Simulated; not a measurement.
## Geometry relaxation, with input and output: SiC (part 3 of 3)

Continued. System: SiC (slab, 8 atoms in the cell). Method: DFT LDA, scalar-relativistic, plane waves, PAW, PAW set soft_1, no spin polarisation; cutoff 420 eV, 9×6×1 k-mesh, Gaussian smearing of 0.05 eV. The structure derives from an entry of the Crystallography Open Database. The input holds or restrains some coordinates.

```
WARN: The output density's exchange-correlation potential varies sharply where the density is thin. Do not read a vacuum level from v_tot or v_xc, or from such a field of the output density. On a cell that repeats whose density bears no net charge and no dipole along the vacuum's axis use v_es (v_loc + v_h of the components); under efield.dipole_correction with no amplitude use v_es + v_field, which holds any external_charges[].barrier, or the levels of the report's work_function block, which leave it out; under a non-zero efield.amplitude the vacuum is tilted and has no level; on a cell that repeats and bears such a dipole with no correction it is tilted too, and efield.dipole_correction with no amplitude gives each side of its ramp a level where efield: is served; in a cell that repeats whose density bears a net charge (total_charge, or a fill off its count) it is curved and has none; of a slab under crystal.periodic whose density bears no net charge use v_es, which has a level on each side, short of where the two are joined; of another it falls or rises all the way out and has none; of a slab beside external_charges read slab_vacuum_level instead, which it has where they leave it neutral. The grid or the basis barely resolves most such structure, and the values can differ between equally converged runs; as a rule a tighter scf.convergence.dr2_threshold does not remove it. Where the density itself ripples (under the LDA too) a higher basis.ecutwfc lessens it. The files hold the spikes' plane waves up to the density's cutoff. Files: v_tot_of_output_density and the like, and their columns of v_z.tsv (output.write_potential); v_xc_of_output_density and the like, and their columns of v_comp_z.tsv (output.write_potential_components). Measured: with its Gaussian average of σ = 0.25 Å subtracted twice, the exchange-correlation potential is over 0.1 eV at 126 of the grid points where the equally averaged density (valence and model cores) is under 1e-3 e/Å³, and 0.241 eV at the most among them, at an averaged density of 2.0e-5 e/Å³. The input density's (outcome.potential() and, of a run that writes arrays, v_tot and v_xc) is over 0.1 eV, so measured, at 126 points of its own thin density, 0.241 eV at the most. See output.write_potential in the manual, Limitations
SCF converged after 7 iterations
Free energy (F): -3403.119048 eV
Harris-Foulkes:  -3403.119048 eV  (|F-HF|=1.31e-8)
Internal energy: -3403.119048 eV  (E = F + TS)
E sigma→0 (E₀):  -3403.119048 eV
Fermi energy:    -0.365571 eV
Dipole field:    D = 0.010095 V/Å  (p = 0.014992 e·Å, saw-weighted, corrected)
Work function:   Φ+ = 4.8869 eV   Φ− = 5.0639 eV
Levels:          The Fermi level and band energies are counted from a zero that moves with the ramp; work functions are not
--- Per-component energies (eV) ---
  E_band       = -213.338487
  E_kinetic    = 524.267619
  E_local      = -9449.206599  (includes V_loc(G=0)·N_el)
  E_nonlocal   = 191.418955
  E_hartree    = 4495.232540
  E_xc         = -414.654577
  E_vxc        = -428.305578  (∫ρ·V_xc dr)
  E_paw        = -2309.617252  (= ΣΔE_a)
  E_vpaw       = -41.984511  (= ΣTr[D̂ρ^β])
  E_aug_tail   = 0.000192  (compensation charges beyond the density's cutoff)
  E_efield     = 0.000076  (sawtooth field / dipole correction)
  E_vefield    = 0.008106  (∫n·V_field dr)
  E_ewald      = 3558.851345
  E_core_change = 0.588653  (= ΣΔE_core)
  E_smearing   = -0.000000  (= −TS)
  E_closure    = -0.000000  (closes the sum)
  Σ components = -3403.119048   (vs F -3403.119048, Δ=0.00e0)
--- Forces (eV/Å), atoms counted from 1 ---
  atom   1  Si     0.00000000    -2.26022442     2.27214860
  atom   2  C      0.00000000     1.35325844     1.43730084
  atom   3  Si     0.00000000     0.71915440    -2.61073271
  atom   4  C      0.00000000     0.19695103    -1.10239471
  atom   5  Si     0.00000000    -0.00856756     0.01298483
  atom   6  C      0.00000000     0.00187160    -0.00492731
  atom   7  Si     0.00000000     0.00451327     0.00165214
  atom   8  C      0.00000000    -0.00682430    -0.00596708
  max |Σ_I F_I| component: 1.32e-4 eV/Å
--- Band table (eV; the first three rows and the last of 20) ---
  k-point 0: bands = ["-16.1251", "-14.0372", "-12.4167", "-10.7382", "-9.4269", "-8.4389", "-6.6888", "-4.8969", "-4.3543", "-3.7209", "-2.8876", "-2.2362", "-2.1345", "-1.8257", "-0.8431", "-0.7186", "0.4101", "1.9140", "2.5995", "3.3870", "3.9332", "4.3257", "5.0777", "5.6152"]
  k-point 1: bands = ["-15.9938", "-13.9488", "-12.9324", "-11.1708", "-8.6994", "-8.2334", "-6.1455", "-5.4355", "-4.2634", "-3.4116", "-2.8558", "-2.4792", "-2.2618", "-1.9598", "-0.9915", "-0.8620", "0.4312", "1.7841", "2.5713", "3.3042", "4.0457", "4.4522", "5.0577", "5.4146"]
  k-point 2: bands = ["-15.6122", "-14.1181", "-13.3458", "-11.9826", "-7.8767", "-7.1664", "-6.2705", "-4.9195", "-4.0171", "-3.6918", "-2.9790", "-2.9682", "-2.3433", "-2.1848", "-1.3314", "-1.2221", "0.3174", "1.5354", "2.8220", "3.4673", "4.2888", "4.8134", "5.1454", "5.2857"]
  k-point 19: bands = ["-13.0786", "-12.5770", "-11.7956", "-10.9941", "-9.2381", "-8.9747", "-8.3206", "-7.9694", "-4.5493", "-4.4228", "-3.7900", "-3.6982", "-3.2748", "-2.9602", "-1.7348", "-0.7867", "0.0955", "0.8041", "3.2413", "3.3696", "3.6906", "4.1240", "4.9152", "5.1518"]
--- Relaxed structure (7 steps of the walk, 7 accepted, 0 SCFs on fresh bases) ---
  F+E_penalty+E_count = -3403.11904798 eV   max|allowed force component| = 1.298e-2 eV/Å
  atoms:
    - { symbol: Si, position: [0.0, 0.9953970936, 0.39933551300000003] }
    - { symbol: C, position: [0.0, 0.6196029064000002, 0.39933551300000003] }
    - { symbol: Si, position: [0.5, 0.49539709360000006, 0.44966775650000007] }
    - { symbol: C, position: [0.5, 0.11960290640000001, 0.44966775650000007] }
    - { symbol: Si, position: [0.5, 0.9933394627409489, 0.5547699352444782] }
    - { symbol: C, position: [0.5, 0.6245248131345715, 0.555034730916841] }
    - { symbol: Si, position: [0.0, 0.46574478690856513, 0.5862241593673722] }
    - { symbol: C, position: [0.0, 0.12363843708284786, 0.5947261081966189] }
```

Trajectory as extended XYZ (Å, eV, eV/Å), 7 frames, from step=1 to step=7
```
8
Lattice="3.0563 0.0000 0.0000 0.0000 5.0163 0.0000 0.0000 0.0000 17.5291" Properties=species:S:1:pos:R:3:forces:R:3 step=1 energy=-3402.40368
Si    0.0000    4.9932    7.0000    0.0000  -2.3289   2.0363
C     0.0000    3.1081    7.0000    0.0000   1.4467   1.3053
Si    1.5282    2.4851    7.8823    0.0000   0.3147  -2.3891
C     1.5282    0.6000    7.8823    0.0000   0.5676  -1.5211
Si    1.5282    4.9932    9.6468    0.0000   0.3147   2.3891
C     1.5282    3.1081    9.6468    0.0000   0.5677   1.5211
Si    0.0000    2.4851   10.5291    0.0000  -2.3289  -2.0363
C     0.0000    0.6000   10.5291    0.0000   1.4467  -1.3053
8
Lattice="3.0563 0.0000 0.0000 0.0000 5.0163 0.0000 0.0000 0.0000 17.5291" Properties=species:S:1:pos:R:3:forces:R:3 step=2 energy=-3402.87705
Si    0.0000    4.9932    7.0000    0.0000  -2.3412   2.1218
C     0.0000    3.1081    7.0000    0.0000   1.4564   1.2993
Si    1.5282    2.4851    7.8823    0.0000   0.4446  -2.9151
C     1.5282    0.6000    7.8823    0.0000   0.4902  -1.3900
Si    1.5282    5.0049    9.6746    0.0000   0.0342   1.1739
C     1.5282    3.1360    9.6367    0.0000   0.1115   1.4791
Si    0.0000    2.4121   10.3804    0.0000  -1.5225  -1.0195
C     0.0000    0.6030   10.4824    0.0000   1.3242  -0.7467
8
Lattice="3.0563 0.0000 0.0000 0.0000 5.0163 0.0000 0.0000 0.0000 17.5291" Properties=species:S:1:pos:R:3:forces:R:3 step=3 energy=-3403.03463
Si    0.0000    4.9932    7.0000    0.0000  -2.1922   2.4362
C     0.0000    3.1081    7.0000    0.0000   1.2962   1.5275
Si    1.5282    2.4851    7.8823    0.0000   0.8888  -1.9795
C     1.5282    0.6000    7.8823    0.0000   0.2573  -0.8025
Si    1.5282    5.0169    9.7635    0.0000   0.3533   0.2854
C     1.5282    3.1837    9.8289    0.0000  -0.3595  -0.7754
Si    0.0000    2.3989   10.3708    0.0000  -0.8059  -0.2908
C     0.0000    0.6518   10.4892    0.0000   0.5626  -0.3996
8
Lattice="3.0563 0.0000 0.0000 0.0000 5.0163 0.0000 0.0000 0.0000 17.5291" Properties=species:S:1:pos:R:3:forces:R:3 step=4 energy=-3403.10552
Si    0.0000    4.9932    7.0000    0.0000  -2.2859   2.1990
C     0.0000    3.1081    7.0000    0.0000   1.3703   1.4272
Si    1.5282    2.4851    7.8823    0.0000   0.7291  -2.7275
C     1.5282    0.6000    7.8823    0.0000   0.2193  -1.3012
Si    1.5282    4.9893    9.7042    0.0000  -0.2516   0.1826
C     1.5282    3.1273    9.7183    0.0000   0.3302  -0.0044
Si    0.0000    2.3283   10.2454    0.0000   0.5399   0.1528
C     0.0000    0.6342   10.3992    0.0000  -0.6511   0.0714
8
Lattice="3.0563 0.0000 0.0000 0.0000 5.0163 0.0000 0.0000 0.0000 17.5291" Properties=species:S:1:pos:R:3:forces:R:3 step=5 energy=-3403.11878
Si    0.0000    4.9932    7.0000    0.0000  -2.2551   2.2765
C     0.0000    3.1081    7.0000    0.0000   1.3506   1.4395
Si    1.5282    2.4851    7.8823    0.0000   0.6953  -2.6276
C     1.5282    0.6000    7.8823    0.0000   0.1760  -1.0892
Si    1.5282    4.9761    9.7261    0.0000   0.0609  -0.0438
C     1.5282    3.1292    9.7280    0.0000  -0.0447   0.0272
Si    0.0000    2.3326   10.2768    0.0000  -0.0429  -0.0104
C     0.0000    0.6144   10.4224    0.0000   0.0610   0.0282
8
Lattice="3.0563 0.0000 0.0000 0.0000 5.0163 0.0000 0.0000 0.0000 17.5291" Properties=species:S:1:pos:R:3:forces:R:3 step=6 energy=-3403.11879
Si    0.0000    4.9932    7.0000    0.0000  -2.2572   2.2775
C     0.0000    3.1081    7.0000    0.0000   1.3499   1.4393
Si    1.5282    2.4851    7.8823    0.0000   0.6969  -2.6296
C     1.5282    0.6000    7.8823    0.0000   0.1772  -1.0915
Si    1.5282    4.9761    9.7261    0.0000   0.0613  -0.0428
C     1.5282    3.1292    9.7280    0.0000  -0.0436   0.0279
Si    0.0000    2.3326   10.2768    0.0000  -0.0440  -0.0109
C     0.0000    0.6144   10.4224    0.0000   0.0595   0.0299
8
Lattice="3.0563 0.0000 0.0000 0.0000 5.0163 0.0000 0.0000 0.0000 17.5291" Properties=species:S:1:pos:R:3:forces:R:3 step=7 energy=-3403.11905
Si    0.0000    4.9932    7.0000    0.0000  -2.2602   2.2721
C     0.0000    3.1081    7.0000    0.0000   1.3533   1.4373
Si    1.5282    2.4851    7.8823    0.0000   0.7192  -2.6107
C     1.5282    0.6000    7.8823    0.0000   0.1970  -1.1024
Si    1.5282    4.9829    9.7246    0.0000  -0.0086   0.0130
C     1.5282    3.1328    9.7293    0.0000   0.0019  -0.0049
Si    0.0000    2.3363   10.2760    0.0000   0.0045   0.0017
C     0.0000    0.6202   10.4250    0.0000  -0.0068  -0.0060
```

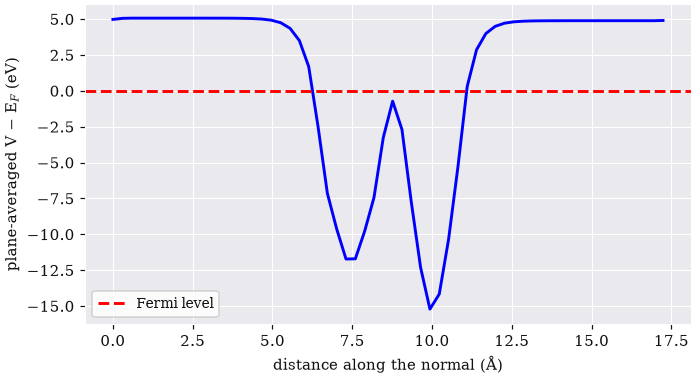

Figure 1. Plane average of the electrostatic potential energy of an electron across the cell, from the Fermi level. The vacuum level lies 4.89 eV above the Fermi level on the upper side and 5.06 eV on the lower.

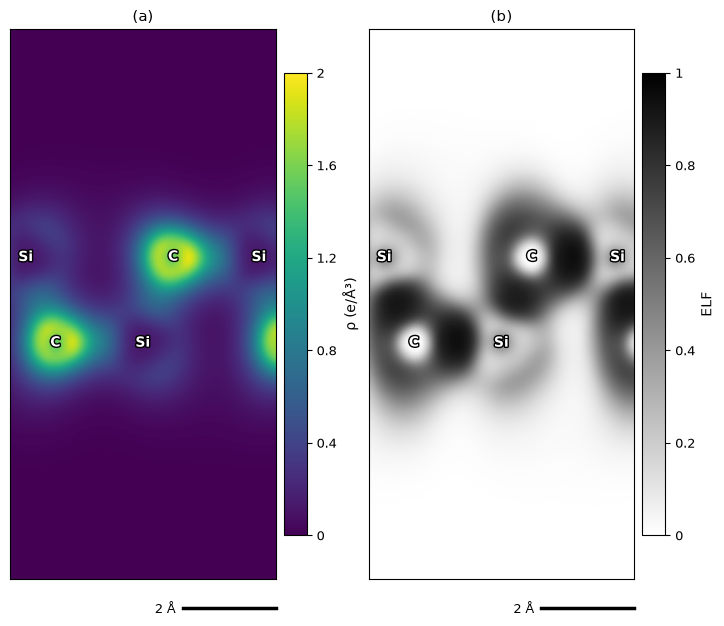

Figure 2. (a) valence pseudo-density; (b) ELF on the (100) plane of the calculation cell, a cut from vacuum to vacuum. Atoms in the plane: Si and C. Si–C (1.95 Å): ρ at the midpoint is about 0.76 e/Å³; the ELF peaks at about 0.90 between the atoms (a covalent bond). The density dies away to nearly zero in the vacuum. The fields are those of the smooth PAW valence density.

This output came from the following input.

The input
```yaml
crystal:
  lattice:
    - [3.0563072972, 0.0, 0.0]
    - [0.0, 5.0163291782, 0.0]
    - [0.0, 0.0, 17.5291196816]
  atoms:
    - { symbol: Si, position: [0.0, 0.9953970936, 0.399335513] }
    - { symbol: C, position: [0.0, 0.6196029064, 0.399335513] }
    - { symbol: Si, position: [0.5, 0.4953970936, 0.4496677565] }
    - { symbol: C, position: [0.5, 0.1196029064, 0.4496677565] }
    - { symbol: Si, position: [0.5, 0.9953970936, 0.5503322435] }
    - { symbol: C, position: [0.5, 0.6196029064, 0.5503322435] }
    - { symbol: Si, position: [0.0, 0.4953970936, 0.600664487] }
    - { symbol: C, position: [0.0, 0.1196029064, 0.600664487] }
basis:
  ecutwfc: 420
kpoints:
  mp_grid: { grid: [9, 6, 1] }
hamiltonian:
  xc: lda
  pseudopotentials: { kind: paw, paw: { folder: soft_1 } }
scf:
  occupations: { method: gaussian, width: 0.05 }
output:
  forces: true
  eigenvalues: true
  write_density: true
  write_potential: true
  elf: true
  volumetric_format: npy
relax:
  adjacent_minimum: "off"
  f_tol: 0.03
  max_steps: 50
  constraints: [{ sites: [0, 1, 2, 3] }]
efield:
  axis: 3
  dipole_correction: true
  ramp_width: 0.04
```

Launched with:
```bash
dft run input.yaml --threads 1 --pin off --max-ram 3072MiB --backend cpu --events-out ev --progress --plain --runs-dir out
```

Results in brief

```tsv
quantity	value
outcome	converged under the restraints of the input
electrons treated	32
free energy	−3403.1190 eV
vacuum level above the Fermi level, top face	4.89 eV
vacuum level above the Fermi level, bottom face	5.06 eV
Fermi energy	−0.366 eV
gap on the k-point mesh	0.55 eV
final volume	268.75 Å³
work function (upper face)	4.89 eV
largest force (length of the vector) at the end, held atoms and coordinates included	3.205 eV/Å
hardware	1 thread of Intel Xeon (Sapphire Rapids), 32 GiB of memory available, shared host
wall time	79 s
peak memory	0.48 GiB
```

Notes

Warnings of the run: the PAW datasets were made with another functional; the exchange-correlation potential is rough where the density is thin.
